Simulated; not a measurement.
# Calculations on TaS2

Part 1: Relaxation

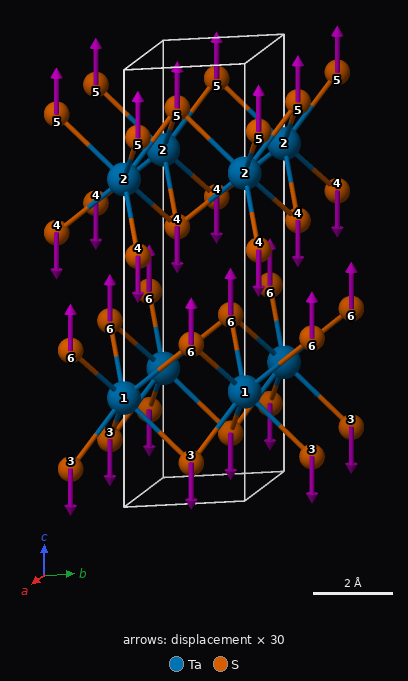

This is a relaxation of solid TaS₂ (set up in P6_3/mmc). The starting structure is drawn; purple arrows show the displacements, 30 times their true length.

Style: ball-and-stick. Shown: the cell of the calculation, slightly off an axis.

Case: equal strain along all axes, cell held, atoms relaxed: -4.5 %.

Computed with DFT PBEsol, scalar-relativistic, plane waves, PAW. (plane-wave cutoff 420 eV; k-point mesh 12 × 12 × 4; occupations gaussian; smearing width 0.1 eV; no spin polarisation; atoms relaxed in a fixed cell; force threshold 0.008 eV/Å; at most 40 steps)

Atoms of which element are displaced furthest, and by how much?

Answer. Sulfur: up to 0.041 Å, against 0.000 Å for tantalum.

What did the optimiser do to the structure, and how much energy did it gain?

Answer. Over 3 accepted moves (4 points after the start) the energy falls by 11.2 meV per atom. The largest force component goes from 0.82 to under 0.0001 eV/Å. 1 step only repeated the SCF at the same geometry. The largest moves, 0.041 Å, are those of S3, S4, S5 and S6. S4 goes along −c. Ta stays in place. The cell doesn't change. Near-neighbour distances that change, for instance: Ta1–S3 2.397 → 2.425 Å. The space group stays P6_3/mmc (No. 194).

Part 2: Relaxation

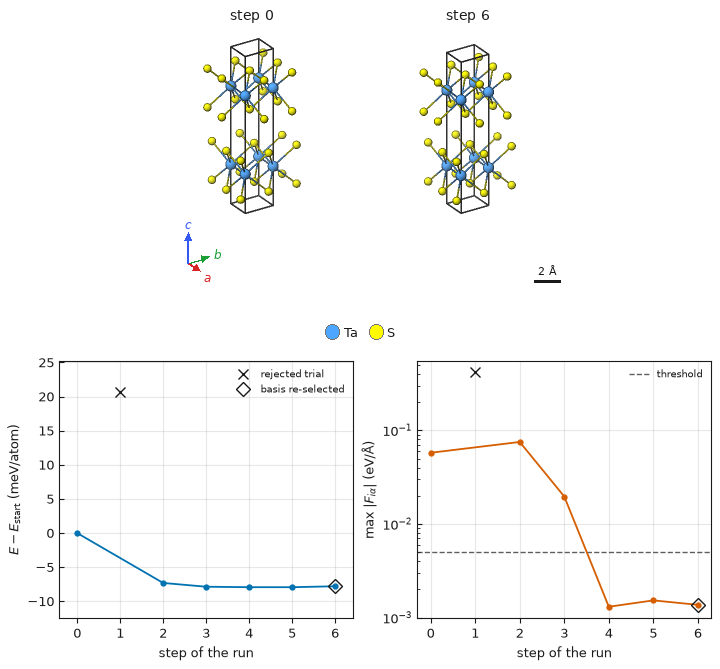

First and last geometry of a relaxation of a crystal of TaS2 (set up in P6_3/mmc), with the history of the run. Style: ball-and-stick. Shown: the cell of the calculation, slightly off an axis.

Computed with an electronic-structure code, DFT PBEsol, scalar-relativistic, plane waves, PAW. Set-up: plane-wave cutoff 420 eV; k-point mesh 12 × 12 × 4; occupations gaussian; smearing width 0.1 eV; no spin polarisation; cell and atoms relaxed; force threshold 0.005 eV/Å; at most 80 steps.

> What do the curves and the structures tell?

It converged. The largest moves relative to the cell, 0.067 Å, are those of S atoms. Ta stays in place. Cell: a = b 3.339 → 3.293 Å (−1.3 %), c 12.551 → 12.090 Å (−3.7 %). Volume −6.3 %. Among the contacts that change: Ta–Ta 3.339 → 3.293 Å, S–Ta 2.473 → 2.459 Å. The space group stays P6_3/mmc (No. 194). The energy falls by 7.8 meV per atom in 4 accepted moves (6 points after the start). The largest force component goes from 0.058 to 0.0014 eV/Å. Pressure: −2.75 GPa at the start and −0.02 GPa at the end. The line search rejected the trial step at point 1 of the run, counted from 0. At 1 point the geometry stayed and the basis and grid were re-selected for the new cell (energy shift of 0.1 meV per atom at most each time). Cost: 75 s on 1 thread of Arm Neoverse V2, with other jobs on the host, peak memory 0.48 GiB.

Part 3: Series

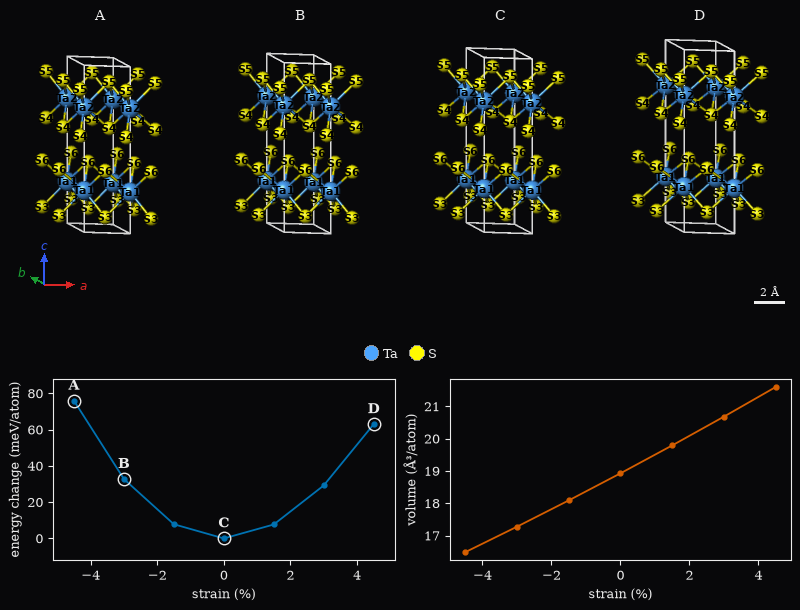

Members of a series of calculations on crystalline TaS2 (set up in P6_3/mmc), marked on the first curve. Style: ball-and-stick. Shown: the cell of the calculation, slightly off an axis.

Computed with an electronic-structure code, DFT PBEsol, scalar-relativistic, plane waves, PAW. Settings: plane-wave cutoff 420 eV; k-point mesh 12 × 12 × 4; occupations gaussian; smearing width 0.1 eV; no spin polarisation.

**Describe the series.**

Equal strain along all axes, cell held, atoms relaxed. A (strain −4.5 %): energy change 75.9 meV/atom, volume 16.49 Å³ per atom. B (strain −3.0 %): energy change 32.8 meV/atom, volume 17.28 Å³ per atom. C (strain 0.0 %): energy change 0.0 meV/atom, volume 18.93 Å³ per atom. D (strain 4.5 %): energy change 63.0 meV/atom, volume 21.60 Å³ per atom. The rest compares A with D. Cell: a = b 3.145 → 3.442 Å (+9.4 %), c 11.546 → 12.634 Å (+9.4 %). Volume +31.0 %. Among the bonded contacts that change: S–Ta 2.425 → 2.499 Å.
